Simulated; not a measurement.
A series of calculations on CaHI

**1. Relaxation**

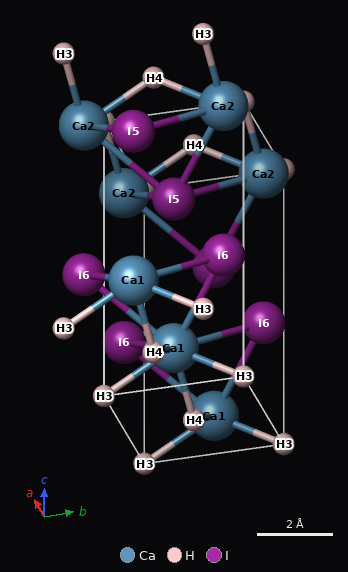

This is the input geometry for a relaxation of a crystal of CaHI (set up in P4/nmm). Style: ball-and-stick. Shown: the cell of the calculation, repeated 2 × 1 × 1 with one cell outlined, from a free direction.

Case: volume × 0.94, shape and atoms relaxed.

These are results of DFT PBEsol, scalar-relativistic, plane waves, PAW, not measurements.

Input
```yaml
crystal:
  lattice:
    - [3.9169458052, 0.0, 0.0]
    - [0.0, 3.9169458052, 0.0]
    - [0.0, 0.0, 8.4782027379]
  atoms:
    - { symbol: Ca, position: [0.0, 0.5, 0.1386784074] }
    - { symbol: Ca, position: [0.5, 0.0, 0.8613215926] }
    - { symbol: H, position: [0.0, 0.0, 0.0] }
    - { symbol: H, position: [0.5, 0.5, 0.0] }
    - { symbol: I, position: [0.0, 0.5, 0.6815727657] }
    - { symbol: I, position: [0.5, 0.0, 0.3184272343] }
basis:
  ecutwfc: 420
kpoints:
  mp_grid: { grid: [6, 6, 4] }
hamiltonian:
  xc: pbesol
scf:
  occupations: { method: gaussian, width: 0.02 }
output:
  forces: true
  stress: true
  eigenvalues: true
  write_density: true
  write_potential: true
  elf: true
  volumetric_format: npy
relax:
  adjacent_minimum: "off"
  f_tol: 0.01
  max_steps: 30
  cell: { stress_tol: 0.1, fix: [volume] }
```

Run as
```bash
dft run input.yaml --threads 1 --pin off --max-ram 2560MiB --backend cpu --events-out ev --progress --plain --runs-dir out
```

> What does the optimiser find from here?

After 4 accepted moves (5 points after the start) the energy has fallen by 1.4 meV per atom. Largest force component: 0.1 eV/Å at the start, 0.0011 eV/Å at the end. Pressure: 1.77 GPa at the start and 1.18 GPa at the end. At 1 point the geometry stayed and the basis and grid were re-selected for the new cell (energy shift of less than 0.05 meV per atom at most each time). The largest moves relative to the cell, 0.043 Å, are those of I5 and I6. I6 goes along +c. Largest moves by element: I 0.043 Å, Ca 0.020 Å. H stays in place. The drawn cell changes at constant volume: a = b 3.917 → 3.949 Å (+0.8 %), c 8.478 → 8.341 Å (−1.6 %). Near-neighbour distances that change, for instance: Ca1–I6 3.161 → 3.180 Å, Ca1–H3 2.284 → 2.298 Å. The space group stays P4/nmm (No. 129).

Step by step:

```json
{"step": "0", "E − E(0), meV/atom": "0.00", "largest force component, eV/Å": "0.1015", "pressure, GPa": "1.77", "note": ""}
{"step": "1", "E − E(0), meV/atom": "-0.57", "largest force component, eV/Å": "0.0955", "pressure, GPa": "0.94", "note": ""}
{"step": "2", "E − E(0), meV/atom": "-1.33", "largest force component, eV/Å": "0.0191", "pressure, GPa": "1.22", "note": ""}
{"step": "3", "E − E(0), meV/atom": "-1.38", "largest force component, eV/Å": "0.0133", "pressure, GPa": "1.19", "note": ""}
{"step": "4", "E − E(0), meV/atom": "-1.39", "largest force component, eV/Å": "0.0012", "pressure, GPa": "1.18", "note": ""}
{"step": "5", "E − E(0), meV/atom": "-1.39", "largest force component, eV/Å": "0.0011", "pressure, GPa": "1.18", "note": "same geometry, new basis"}
```

After the run, drawn alike:

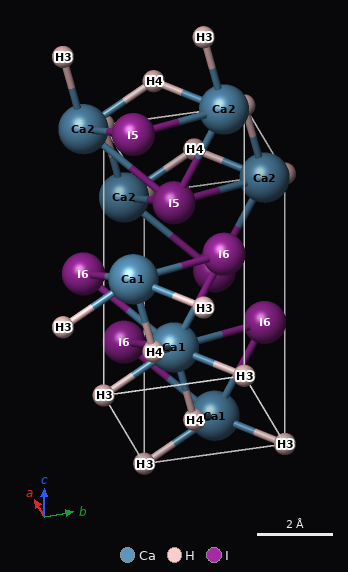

Limits of the set-up: without a dispersion correction the spacing of layers or molecules that only dispersion holds together is unreliable.

**2. Relaxation**

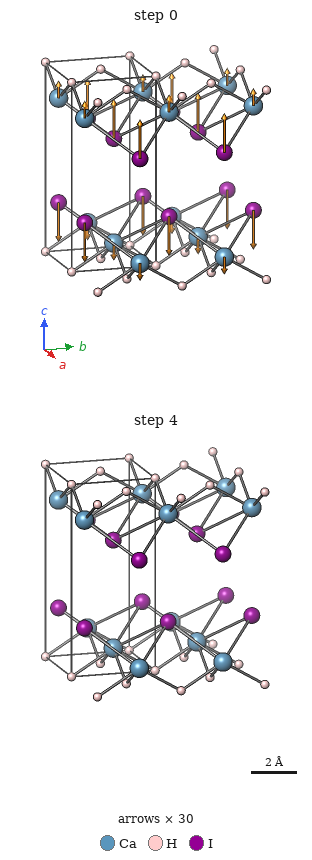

The structure of crystalline CaHI (set up in P4/nmm) before (top) and after (bottom) a relaxation, at one scale. The orange arrows give the displacements (the part carried along by the change of the cell is left out), magnified 30 times.

A ball-and-stick model of the cell of the calculation, repeated 2 × 2 × 1 with one cell outlined, seen slightly off an axis.

Case: volume × 1.03, shape and atoms relaxed.

Level of theory: DFT PBEsol, scalar-relativistic, plane waves, PAW.

Input
```yaml
crystal:
  lattice:
    - [4.0095954792, 0.0, 0.0]
    - [0.0, 4.0095954792, 0.0]
    - [0.0, 0.0, 8.8655804427]
  atoms:
    - { symbol: Ca, position: [0.0, 0.5, 0.1358717192] }
    - { symbol: Ca, position: [0.5, 0.0, 0.8641282808] }
    - { symbol: H, position: [0.0, 0.0, 0.0] }
    - { symbol: H, position: [0.5, 0.5, 0.0] }
    - { symbol: I, position: [0.0, 0.5, 0.687360572] }
    - { symbol: I, position: [0.5, 0.0, 0.312639428] }
basis:
  ecutwfc: 420
kpoints:
  mp_grid: { grid: [6, 6, 4] }
hamiltonian:
  xc: pbesol
scf:
  occupations: { method: gaussian, width: 0.02 }
output:
  forces: true
  stress: true
  eigenvalues: true
relax:
  adjacent_minimum: "off"
  f_tol: 0.01
  max_steps: 30
  cell: { stress_tol: 0.1, fix: [volume] }
```

Run as
```bash
dft run input.yaml --threads 1 --pin off --max-ram 2560MiB --backend cpu --events-out ev --progress --plain --runs-dir out
```

Question: Describe what moved and what it gained.

Answer: The energy falls by 1.5 meV per atom in 3 accepted moves (4 points after the start). The largest force component goes from 0.09 to 0.0025 eV/Å. The pressure goes from −0.98 to −0.31 GPa. The SCF was repeated once at an unchanged geometry on a basis and grid sized afresh for the cell, which shifted the energy by less than 0.05 meV per atom at most. The largest moves relative to the cell, 0.062 Å, are those of I5 and I6. I6 goes along −c. By element the largest moves are I 0.062 Å, Ca 0.028 Å. H stays in place. The drawn cell changes at constant volume: a = b 4.010 → 3.979 Å (−0.8 %), c 8.866 → 9.000 Å (+1.5 %). Some distances before and after: Ca1–I5 3.976 → 3.947 Å, Ca1–I6 3.240 → 3.216 Å, Ca1–H3 2.339 → 2.321 Å. The space group stays P4/nmm (No. 129).

Limits of the set-up: without a dispersion correction the spacing of layers or molecules that only dispersion holds together is unreliable.

**3. A change**

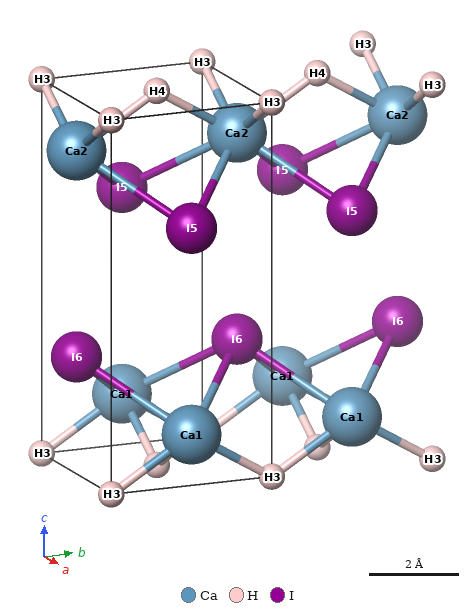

This is crystalline CaHI (set up in P4/nmm). The picture is a ball-and-stick view of the cell of the calculation, repeated 1 × 2 × 1 with one cell outlined, seen slightly off an axis.

Method: DFT PBEsol, scalar-relativistic, plane waves, PAW. (plane-wave cutoff 420 eV; k-point mesh 6 × 6 × 4; occupations gaussian; smearing width 0.02 eV; no spin polarisation)

Change: The volume is changed by −3.0 %. The cell's shape and the atoms are relaxed at that volume.

The input:
```yaml
crystal:
  lattice:
    - [3.9301765753, 0.0, 0.0]
    - [0.0, 3.9301765753, 0.0]
    - [0.0, 0.0, 8.6899780199]
  atoms:
    - { symbol: Ca, position: [0.0, 0.5, 0.1358717192] }
    - { symbol: Ca, position: [0.5, 0.0, 0.8641282808] }
    - { symbol: H, position: [0.0, 0.0, 0.0] }
    - { symbol: H, position: [0.5, 0.5, 0.0] }
    - { symbol: I, position: [0.0, 0.5, 0.687360572] }
    - { symbol: I, position: [0.5, 0.0, 0.312639428] }
basis:
  ecutwfc: 420
kpoints:
  mp_grid: { grid: [6, 6, 4] }
hamiltonian:
  xc: pbesol
scf:
  occupations: { method: gaussian, width: 0.02 }
output:
  forces: true
  stress: true
  eigenvalues: true
relax:
  adjacent_minimum: "off"
  f_tol: 0.01
  max_steps: 30
  cell: { stress_tol: 0.1, fix: [volume] }
```

Launched with:
```bash
dft run input.yaml --threads 1 --pin off --max-ram 2560MiB --backend cpu --events-out ev --progress --plain --runs-dir out
```

**Predict the response.**

The drawn cell changes as follows: a = b 3.970 → 3.958 Å (−0.3 %), c 8.779 → 8.567 Å (−2.4 %); the volume changes by −3.0 %. The largest moves relative to the cell, 0.050 Å, are those of I5 and I6. I6 goes along +c. By element the largest moves are I 0.050 Å, Ca 0.024 Å. H stays in place. Near-neighbour distances before and after: Ca–I 3.937 → 3.916 Å, Ca–I 3.208 → 3.195 Å, Ca–H 2.316 → 2.308 Å. The space group stays P4/nmm (No. 129). The energy changes by less than 1 meV per atom. The pressure goes from 0.0 to 0.5 GPa.

Drawn alike, the variant:

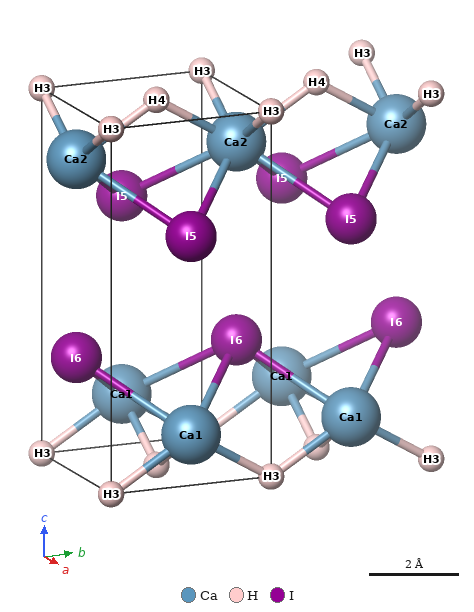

Limits of the set-up: without a dispersion correction the spacing of layers or molecules that only dispersion holds together is unreliable.

Run times: 3 of the runs behind this (PBEsol fixed-volume relaxation; inputs of 6 atoms) needed 52 to 66 s of wall time each, on one thread of Arm Neoverse V1. The hosts were shared with other jobs. The program was a development build.
